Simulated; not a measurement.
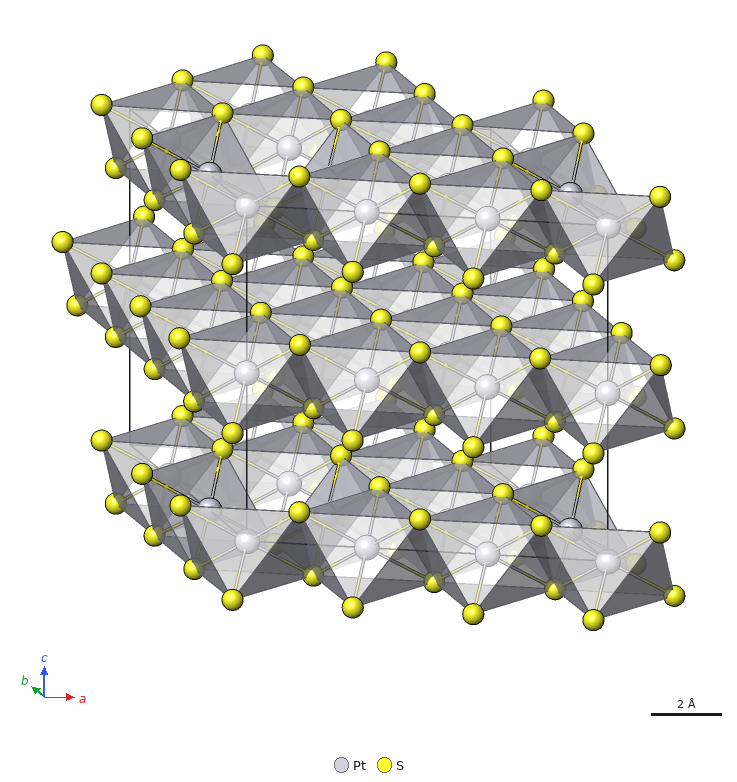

**Figure 1.** The input geometry (polyhedral view of the cell of the calculation, seen slightly off an axis; polyhedra are completed across the faces of the cell). An atom can appear more than once, as a periodic image.

**Single-point calculation of Pt₁₈S₃₅ (part 1 of 2)**

The run: single-point calculation of Pt₁₈S₃₅ (defect cell, 53 atoms in the cell). Method and program: DFT PBE, scalar-relativistic, plane waves, PAW, spin-polarised.

The structure derives from an entry of the Crystallography Open Database.

What the program printed
```
Engine: dft, x86_64-unknown-linux-gnu
Pseudopotentials: kind: paw
Pseudopotential: Pt, paw, valence charge 18, recommended cutoff 420 eV (normal), Pt.paw
Pseudopotential: S, paw, valence charge 6, recommended cutoff 420 eV (normal), S.paw
Functional definition: PBE
  parameter kappa = 0.804
  parameter beta = 0.06672455060314922
  exchange = pbe_x(kappa = kappa, mu = beta*pi^2/3)
  correlation = pbe_c(beta = beta)
Crystal: 53 atoms, lattice volume = 986.101 Å³
Basis set: ecut = 420 eV, 19263 PW (Γ), exchange–correlation on 144×144×144 points (8 copies of the dense FFT grid, shifted against one another)
Bands: 322, of which v1, the nominal top of the filled ones, is band 267 counted from 1 (266 counted from 0)
Symmetry: 1 space group operations
Space group: P1 (ITA 1), of the structure as read, at distance tolerance 1.0e-4 Å
Magnetic group: BNS 1.1 (UNI 1), of the structure as read, at distance tolerance 1.0e-4 Å
k-points: 5 of 9 (time reversal used)
Non-local potential: Pt, projectors of the file, l = 0: 3, l = 1: 2, l = 2: 2, l = 3: 1
Non-local potential: S, projectors of the file, l = 0: 2, l = 1: 2, l = 2: 2
PAW form: soft (Blöchl's): semilocal exchange-correlation on the pseudo side does not see the compensation charge
PAW one-centre angular grid: Pt, 590 points (default); XC on 64 Gauss nodes
PAW one-centre angular grid: S, 110 points (default); XC on 64 Gauss nodes
Starting moments: Σ|m| = 1.2 μB on 6 of 53 sites
Initial wavefunctions: pseudopotential atomic-orbital guess
Functional: x = pbe(κ = 0.804, μ = 0.2195149727645171), c = pbe(β = 0.06672455060314922)
SCF iter   1: F=—  HF=-257022.207725 eV  |F-HF|=—  |Δ(HF+E_count)|=         —  Δρ=5.04e-2 (↑5.04e-2 ↓4.98e-2)  dr2=1.14e2  dr2_m=5.62e-2  M=0.000 μB ∫|m|=0.114 μB  β_m=0.30  ethr=3.10e-3  ⟨swp⟩=6.0  Hψ=12151  notcnv=0  defer=8
Mixer restart at iter 1: flushing history
preconditioner: auto → Resta (q_TF=auto, 2.463 Å⁻¹)  ε∞=8.2  [insulator: Δε(μ)=0.682 eV  Ē_g=8.680 eV  σ=0.050 eV  W_gap=1.00  n_scr=252 (ndim 8)  ℏωp=23.4 eV  f_vac=0.011  D(μ)=0.00/eV (n_scr^D=0)  ε∞_Penn≈8.2]
spin=Collinear: Resta preconditioning applied to the charge; magnetization (m = ρ↑ − ρ↓) channel mixes plain (no charge-response kernel on spin).
SCF iter   2: F=—  HF=-257004.993974 eV  |F-HF|=—  |Δ(HF+E_count)|=    1.72e1  Δρ=2.43e-2 (↑2.43e-2 ↓2.38e-2)  dr2=1.54e1  dr2_m=2.84e-2  M=0.000 μB ∫|m|=0.089 μB  β_m=0.38  ethr=3.10e-3  ⟨swp⟩=3.0  Hψ=5419  notcnv=0  defer=488
SCF iter   3: F=—  HF=-257003.399727 eV  |F-HF|=—  |Δ(HF+E_count)|=    1.59e0  Δρ=1.03e-2 (↑1.03e-2 ↓1.02e-2)  dr2=1.44e0  dr2_m=7.35e-3  M=0.000 μB ∫|m|=0.051 μB  β_m=0.66  ethr=2.87e-3  ⟨swp⟩=2.0  Hψ=4095  notcnv=0  defer=488
SCF iter   4: F=—  HF=-257003.580223 eV  |F-HF|=—  |Δ(HF+E_count)|=   1.80e-1  Δρ=1.83e-3 (↑1.83e-3 ↓1.82e-3)  dr2=1.43e-1  dr2_m=5.44e-5  M=0.000 μB ∫|m|=0.027 μB  β_m=0.66  ethr=2.69e-4  ⟨swp⟩=2.6  Hψ=4428  notcnv=0  defer=488
SCF iter   5: F=—  HF=-257003.574728 eV  |F-HF|=—  |Δ(HF+E_count)|=   5.49e-3  Δρ=5.71e-4 (↑5.71e-4 ↓5.62e-4)  dr2=1.95e-2  dr2_m=3.94e-6  M=-0.000 μB ∫|m|=0.006 μB  β_m=0.71  ethr=2.68e-5  ⟨swp⟩=2.3  Hψ=5454  notcnv=0  defer=488
SCF iter   6: F=—  HF=-257003.579616 eV  |F-HF|=—  |Δ(HF+E_count)|=   4.89e-3  Δρ=2.98e-4 (↑2.98e-4 ↓2.97e-4)  dr2=5.11e-3  dr2_m=1.11e-6  M=-0.000 μB ∫|m|=0.003 μB  β_m=0.80  ethr=3.66e-6  ⟨swp⟩=2.0  Hψ=5175  notcnv=0  defer=488
SCF iter   7: F=—  HF=-257003.582468 eV  |F-HF|=—  |Δ(HF+E_count)|=   2.85e-3  Δρ=9.68e-5 (↑9.55e-5 ↓9.68e-5)  dr2=7.14e-4  dr2_m=1.23e-7  M=-0.000 μB ∫|m|=0.001 μB  β_m=0.88  ethr=9.56e-7  ⟨swp⟩=2.0  Hψ=4817  notcnv=0  defer=488
SCF iter   8: F=—  HF=-257003.582831 eV  |F-HF|=—  |Δ(HF+E_count)|=   3.64e-4  Δρ=4.36e-5 (↑4.35e-5 ↓4.36e-5)  dr2=1.84e-4  dr2_m=2.35e-8  M=0.000 μB ∫|m|=0.000 μB  β_m=0.82  ethr=1.34e-7  ⟨swp⟩=2.0  Hψ=5170  notcnv=0  defer=488
SCF iter   9: F=—  HF=-257003.582877 eV  |F-HF|=—  |Δ(HF+E_count)|=   4.56e-5  Δρ=1.64e-5 (↑1.64e-5 ↓1.62e-5)  dr2=1.81e-5  dr2_m=5.73e-9  M=0.000 μB ∫|m|=0.000 μB  β_m=0.91  ethr=3.44e-8  ⟨swp⟩=2.7  Hψ=4917  notcnv=0  defer=488
SCF iter  10: F=—  HF=-257003.582897 eV  |F-HF|=—  |Δ(HF+E_count)|=   2.04e-5  Δρ=8.26e-6 (↑8.26e-6 ↓8.21e-6)  dr2=5.52e-6  dr2_m=5.99e-10  M=0.000 μB ∫|m|=0.000 μB  β_m=0.96  ethr=3.38e-9  ⟨swp⟩=2.0  Hψ=5057  notcnv=0  defer=488
SCF iter  11: F=—  HF=-257003.582899 eV  |F-HF|=—  |Δ(HF+E_count)|=   1.77e-6  Δρ=5.12e-6 (↑5.12e-6 ↓5.11e-6)  dr2=2.04e-6  dr2_m=1.14e-10  M=0.000 μB ∫|m|=0.000 μB  β_m=0.84  ethr=1.03e-9  ⟨swp⟩=2.0  Hψ=4864  notcnv=0  defer=488
SCF iter  12: F=—  HF=-257003.582899 eV  |F-HF|=—  |Δ(HF+E_count)|=   2.92e-8  Δρ=1.55e-6 (↑1.53e-6 ↓1.55e-6)  dr2=1.85e-7  dr2_m=1.84e-11  M=0.000 μB ∫|m|=0.000 μB  β_m=0.92  ethr=3.83e-10  ⟨swp⟩=2.0  Hψ=4509  notcnv=0  defer=488
SCF iter  13: F=—  HF=-257003.582899 eV  |F-HF|=—  |Δ(HF+E_count)|=   1.65e-7  Δρ=9.12e-7 (↑9.10e-7 ↓9.12e-7)  dr2=9.02e-8  dr2_m=1.59e-12  M=0.000 μB ∫|m|=0.000 μB  β_m=0.96  ethr=3.47e-11  ⟨swp⟩=2.0  Hψ=4758  notcnv=0  defer=488
SCF iter  14: F=-257003.582899 eV  HF=-257003.582899 eV  |F-HF|=3.67e-8  |Δ(HF+E_count)|=   3.92e-8  Δρ=8.42e-7 (↑8.41e-7 ↓8.42e-7)  dr2=6.09e-8  dr2_m=2.48e-13  M=0.000 μB ∫|m|=0.000 μB  ethr=1.69e-11  ⟨swp⟩=9.5  Hψ=16104  notcnv=0
SCF 1 converged in 14 iterations: F = -257003.582899 eV  dr2 = 6.09e-8
  greatest PAW one-centre occupation: 1.000 electrons in one spin orbital (limit 2), on the Pt atom at site 9 (counted from 0), in its partial waves of l = 0
```

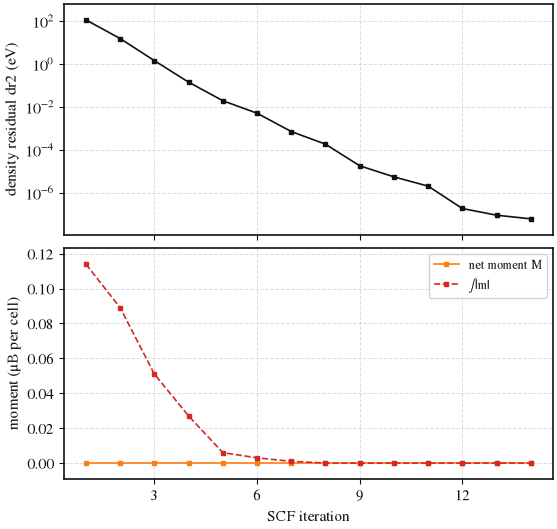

**Figure 2.** Convergence of the self-consistent field: density residual dr2 and magnetic moment against the SCF iteration. The residual falls at every step. The net moment stays at 0.0 μB per cell, and ∫|m| falls to zero.

```
WARN: the starting moments were not kept: the SCF closed with an absolute magnetisation of 2.1e-6 μB, where they sum to 1.2 μB in size (6 sites). That is at most 0.1 of that sum. Measured as dr2_m measures the in/out step, that magnetisation stands 5.5e-14 eV from none, at or under the dr2_threshold of 1.0e-7 eV: it is no larger than a step whose dr2_m would equal this threshold. The system may hold no moment; this SCF shows only that its start led to no more than that. To try another start: raise the starting moments (crystal.atoms[].spin, magnetization.per_species, magnetization.initial_magnetization, or on a non-collinear deck that types none of these the spinor_matrix: blocks that start its atoms; where the total moment is fixed, keep their sum and leave initial_magnetization as it is; typed ones take the place of any that the run laid by itself, positive ones on a crystal's lanthanoids without a Hubbard term where scf.initial_density.shell_occupations: [] is typed) or, if the notice of its spin-set hold's release reads "site moments contracting" or "site moments show no strong build", lengthen the hold (scf.mixing.spin_hold: { on: { confirm: 4 } }). Each may lead to a state that holds a moment. A second SCF, from the converged charge density, with the starting moments and any scf.initial_density.shell_occupations laid on it anew, would have followed, and was not run: the deck does not ask for one (magnetization.retry_lost_moments is false, the default). To let it run, set magnetization.retry_lost_moments: true and run the deck again, where that key's refused combinations let it; where memory then withholds it, that run's warning says so.
SCF converged after 14 iterations
Magnetization: 0.0000 μB (267.0000 up, 267.0000 down)
Absolute magnetization: 0.0000 μB (∫|ρ↑−ρ↓|, with the PAW one-centre terms)
Spin contamination: 0.0000 ħ² per cell (⟨S²⟩ above its minimum at these occupations)
Per-site moments (μB) at R_I (Å): [(-6.174800649888797e-8, 0.9649558812025988), (-1.930949274435836e-8, 0.985047056664799), (-6.67085360508218e-8, 0.9649934686644576), (-1.9456524283558137e-8, 0.9851406737702844), (-2.1804583707898576e-8, 0.9819987977409256), (-2.4723481419226722e-8, 0.9840883215173613), (-1.166890430944084e-8, 0.9836175888572692), (-1.5471598244626208e-8, 0.9835072362381753), (-6.598210535601628e-8, 0.9649372356232679), (-1.9079846399458356e-8, 0.985161675259779), (-1.1657040568043537e-8, 0.9836494141541685), (-1.6415979799057398e-8, 0.9835790142049774), (-1.0853264549890336e-8, 0.9836512506005689), (-1.6678087249318513e-8, 0.9836841288477033), (-2.05305609141547e-8, 0.9820098182843653), (-2.400100883184856e-8, 0.9840425762970103), (-2.2608782533462648e-8, 0.9819632806668216), (-2.4505859444273968e-8, 0.9841704013276925), (4.277525490156765e-9, 0.985047056664799), (3.9386623925253035e-8, 0.9836494141541685), (8.029832427858954e-9, 0.9840883215173613), (3.9262374862431746e-8, 0.9836175888572692), (8.662522857337619e-9, 0.9843658683997402), (3.871125643111353e-8, 0.983894203976584), (7.707222574546783e-9, 0.9842964239695472), (4.021014910833757e-8, 0.9837956962969809), (8.045847581578818e-9, 0.9841704013276925), (1.1118261736941495e-7, 0.9889402018045856), (1.4253704048404028e-8, 0.9835072362381753), (3.833381849707172e-8, 0.9836512506005689), (7.61019930631677e-9, 0.9840425762970103), (6.924568836409783e-10, 0.9870201356099386), (1.7767586748813512e-8, 0.9894646217494126), (3.938650415460887e-8, 0.983862311331192), (5.415249064570981e-9, 0.984189223381926), (5.685977888558618e-9, 0.985302688588944), (-6.807422839943858e-8, 0.9649372356232679), (5.397415132623572e-9, 0.9853708290083107), (-6.71456404076759e-8, 0.9649934686644576), (1.3280764753573498e-8, 0.9857891041056784), (4.083979315673698e-9, 0.9850800216370292), (1.4739191150995589e-8, 0.9856104244037978), (4.953244669544664e-9, 0.9849909357823572), (9.106342713689132e-9, 0.9855082830203327), (2.5068904675327884e-8, 0.9821025166288663), (1.4350009959344279e-8, 0.9858089611396853), (4.667166805159555e-9, 0.9850966255422844), (4.864976330314524e-9, 0.9853775729288063), (-6.88449750224881e-8, 0.965044293509793), (8.277795162762075e-9, 0.9857430821038634), (2.2852724043989863e-8, 0.9819987977409256), (8.776795423934912e-9, 0.9855702497916151), (2.982060932613939e-8, 0.9819632806668216)]
Free energy (F): -257003.582899 eV
Harris-Foulkes:  -257003.582899 eV  (|F-HF|=3.67e-8)
Internal energy: -257003.582899 eV  (E = F + TS)
E sigma→0 (E₀):  -257003.582899 eV
Fermi energy:    11.058545 eV
--- Per-component energies (eV) ---
  E_band       = -5801.988524
  E_kinetic    = 15201.502412
  E_local      = -54953.162696  (includes V_loc(G=0)·N_el)
  E_nonlocal   = 4570.183076
  E_hartree    = 21623.973937
  E_xc         = -8111.433999
  E_vxc        = -8513.260212  (∫ρ·V_xc dr)
  E_paw        = -191170.970672  (= ΣΔE_a)
  E_vpaw       = -5355.224329  (= ΣTr[D̂ρ^β])
  E_aug_tail   = 0.003524  (compensation charges beyond the density's cutoff)
  E_ewald      = -44163.678480
  E_smearing   = -0.000000  (= −TS)
  E_closure    = -0.000000  (closes the sum)
  Σ components = -257003.582899   (vs F -257003.582899, Δ=0.00e0)
--- Forces (eV/Å), atoms counted from 1 ---
  atom   1  Pt    -0.00210387     0.02436993    -0.00069938
  atom   2  Pt     0.00002578     0.00409498    -0.01092168
  atom   3  Pt     0.01192506    -0.00980568     0.00904963
  atom   4  Pt     0.00056691     0.00302381    -0.01167554
  atom   5  Pt    -0.00662543     0.00033919    -0.01984062
  atom   6  Pt     0.00635301     0.00251453    -0.01340926
  atom   7  Pt     0.00153652     0.00030903    -0.00745868
  atom   8  Pt     0.00760664    -0.00383838    -0.00189529
  atom   9  Pt    -0.01279282    -0.00988551    -0.01158306
  atom  10  Pt    -0.00288799     0.00066741    -0.01011310
  atom  11  Pt     0.00086582     0.00028317    -0.00420480
  atom  12  Pt    -0.00253541     0.00711560     0.00241344
  atom  13  Pt     0.00026897    -0.00851845    -0.00802029
  atom  14  Pt    -0.00539422    -0.00154213     0.00864288
  atom  15  Pt    -0.00594892     0.00102789    -0.01901074
  atom  16  Pt     0.00379188    -0.00328679    -0.01224312
  atom  17  Pt    -0.00273937    -0.00007700    -0.00742287
  atom  18  Pt    -0.00610234     0.00722366    -0.01718971
  atom  19  S      0.00007920     0.00203021     0.00642346
  atom  20  S      0.00183306    -0.00764251    -0.00128039
  atom  21  S      0.00074533    -0.00115887     0.00997845
  atom  22  S      0.00112702     0.00327033     0.00309024
  atom  23  S     -0.00242263    -0.00306069     0.00304169
  atom  24  S      0.00014791    -0.00240266    -0.00294437
  atom  25  S      0.00357403    -0.00133227     0.00351110
  atom  26  S     -0.00186749     0.00237808    -0.00033679
  atom  27  S     -0.00087983     0.00120201     0.00517473
  atom  28  S      0.00205396     0.00458923    -0.00174704
  atom  29  S      0.00400197     0.00075725     0.01151870
  atom  30  S      0.00514548     0.00495353    -0.00409279
  atom  31  S      0.00010797    -0.00559099     0.00954600
  atom  32  S      0.00169318    -0.00102955     0.00375290
  atom  33  S      0.00099630     0.00140876     0.01771892
  atom  34  S     -0.00577845     0.00298959    -0.00049558
  atom  35  S     -0.00242091    -0.00204010     0.00773999
  atom  36  S     -0.00255264    -0.00115258     0.00824557
  atom  37  S      0.00431901    -0.00413216    -0.00405401
  atom  38  S      0.00148807    -0.00433253     0.00655749
  atom  39  S     -0.00162341    -0.00041553    -0.00017632
  atom  40  S     -0.00282787    -0.00230710     0.01121263
  atom  41  S     -0.00814405     0.00357201     0.00240818
  atom  42  S     -0.00112803     0.00068936     0.00768505
  atom  43  S     -0.00507541     0.00504327    -0.00027566
  atom  44  S      0.00031441    -0.00197877     0.00635413
  atom  45  S      0.00667052     0.00281361     0.00115985
  atom  46  S      0.00160661     0.00045695     0.01455399
  atom  47  S      0.00263104     0.00095354    -0.00025155
  atom  48  S      0.00522548     0.00020681     0.00857168
  atom  49  S      0.00632461     0.00317308    -0.00139583
  atom  50  S     -0.00408088     0.00285526     0.01050191
  atom  51  S     -0.00220847     0.00075039    -0.00426590
  atom  52  S      0.00042197    -0.00368585     0.00606992
  atom  53  S      0.00469285    -0.01584609    -0.00785741
  max |Σ_I F_I| component: 6.08e-5 eV/Å
--- Band table (eV; the first three rows and the last of 10) ---
  k-point 0 ↑: bands = ["-88.7040", "-88.7038", "-88.7032", "-88.6553", "-88.6551", "-88.6545", "-88.6412", "-88.6407", "-88.6405", "-88.6089", ... 112 levels left out ..., "4.3361", "4.3448", "4.4171", "4.4184", "4.4753", "4.5170", "4.5315", "4.5320", "4.6711", "4.6917", "4.6948", "4.6954", "4.7416", "4.7420", "4.7511", "4.7561", "4.7656", "4.7662", "4.7714", "4.7729", "4.7734", "4.8006", "4.8006", "4.8220", "4.8254", "4.8258", "4.8275", "4.8478", "4.8484",
      "4.8757", "5.1927", "5.1934", "5.1978", "5.2523", "5.2526", "5.3075", "5.3727", "5.4458", "5.4466", "5.5790", "5.5797", "5.5849", "5.6902", "5.9433", "5.9454", "6.2797", "6.2799", "6.2812", "6.2984", "6.3229", "6.3264", "6.3268", "6.3860", "6.3868", "6.4316", "6.4842", "6.5551", "6.5557", "6.6999", "6.7893", "6.8099", "6.8107", "6.8158", "6.8162", "6.8269", "6.8416", "6.8898", "6.8907", "6.9664",
      "6.9667", "6.9810", "6.9811", "7.0608", "7.1053", "7.1058", "7.3229", "7.3231", "7.3795", "7.3797", "7.5061", "7.5072", "7.5127", "7.5564", "7.5568", "7.6127", "7.6643", "7.6645", "7.6718", "7.8217", "7.8218", "7.8812", "7.9486", "7.9492", "8.1369", "8.1861", "8.1869", "8.5639", "8.5990", "8.6266", "8.6266", "8.6369", "8.6370", "8.6403", "8.6684", "8.7321", "8.7327", "8.7695", "8.7827", "8.7831",
      "8.8093", "8.8483", "8.8485", "8.8491", "8.8894", "8.8996", "8.8999", "8.9271", "9.0051", "9.0060", "9.1468", "9.1545", "9.1953", "9.1965", "9.2208", "9.2209", "9.2278", "9.2619", "9.2622", "9.3181", "9.3828", "9.3831", "9.4245", "9.4255", "9.4634", "9.4847", "9.6286", "9.6290", "9.6401", "9.7538", "9.7541", "9.7550", "9.7651", "9.7655", "10.2466", "10.8523", "11.3242", "11.3255", "11.5323", "11.6086",
      "11.6911", "11.6920", "12.0500", "12.1288", "12.1290", "12.2099", "12.2099", "12.2448", "12.3084", "12.3175", "12.3183", "12.3449", "12.3454", "12.3504", "12.4055", "12.4400", "12.4404", "12.6033", "12.6035", "12.7786", "12.8433", "12.8441", "12.9089", "12.9500", "12.9506", "13.0665", "13.0674", "13.0718", "13.1692", "13.3833", "13.3836", "14.5600", "15.4464", "15.7398", "15.7400", "15.7858", "15.8111", "15.8115", "15.8465", "15.8892",
      "15.8901", "16.1102", "16.1576", "16.1583", "16.1932", "16.1939", "16.1945", "16.3163", "16.6706", "16.9320", "16.9326"]
```

Cost: the run behind this (53 atoms in its input) took 1.8 min (wall time) on 8 threads of AMD EPYC 9R45 (Zen 5), with a peak memory of 11 GiB. Launch command: `dft run input.yaml --threads 8 --pin off --max-ram 16384MiB --backend cpu --events-out ev --progress --plain --runs-dir out`. The host was shared with other jobs. The program was a development build.
